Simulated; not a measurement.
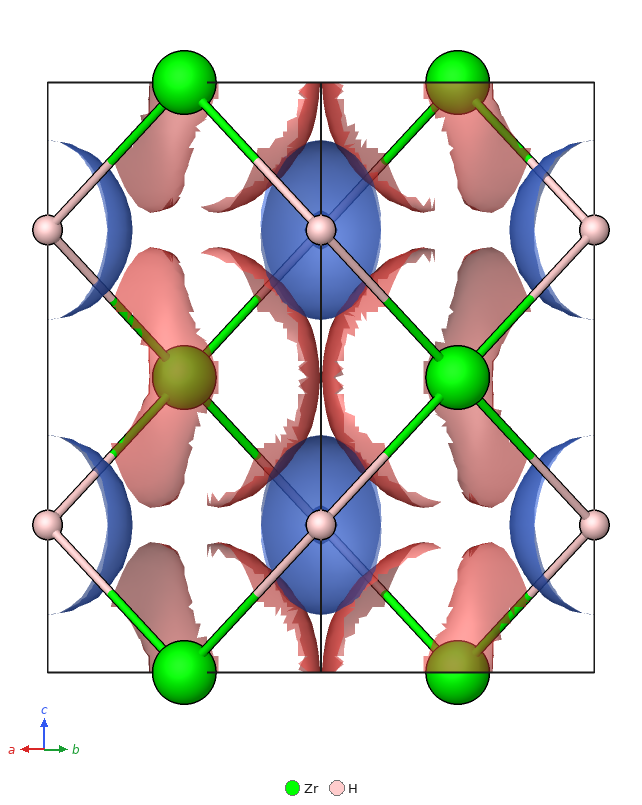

*ZrH. Deformation density (self-consistent density less superposed neutral spherical atoms): blue surfaces at +0.04 and red ones at −0.04 e/Å³, in the conventional cell seen along [110] (the regions close to the nuclei are left out). Cores are masked to 1.0 Å (Zr) and 0.4 Å (H).*

Space group P4_2/mmc.

All numbers below come from an electronic-structure code, DFT PBE, scalar-relativistic, plane waves, PAW.

In a PAW calculation such maps are meaningful between the atoms, not at the nuclei.

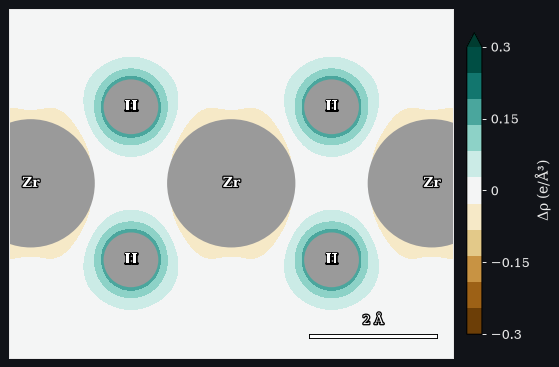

Second picture: a map on the (010) plane of the conventional cell, with grey discs over the atomic cores.

> Read the map: where is density gained and where lost?

H–Zr (2.04 Å): Δρ is −0.05 e/Å³ at the midpoint (inside or at the edge of a masked core, so read it with care).
Zr–Zr (3.24 Å): Δρ is about zero at the midpoint.
Over the whole cell, outside the masked cores, the largest gain lies at the edge of the masked core of H, and the largest loss lies at the edge of the masked core of Zr.
In all about 0.16 e an atom is rearranged against the free atoms.
Bader charges: Zr +0.83 and H −0.83 e.

> Does the calculation give a gap?

It is a metal at this level of theory.

The run behind this (4 atoms in its input) needed 50 s of wall time on one thread of Arm Neoverse N1, with a peak memory of 0.36 GiB. Launch command: `dft run input.yaml --threads 1 --pin off --max-ram 2560MiB --backend cpu --events-out ev --progress --plain --runs-dir out`. The host was shared with other jobs. The program was a development build.
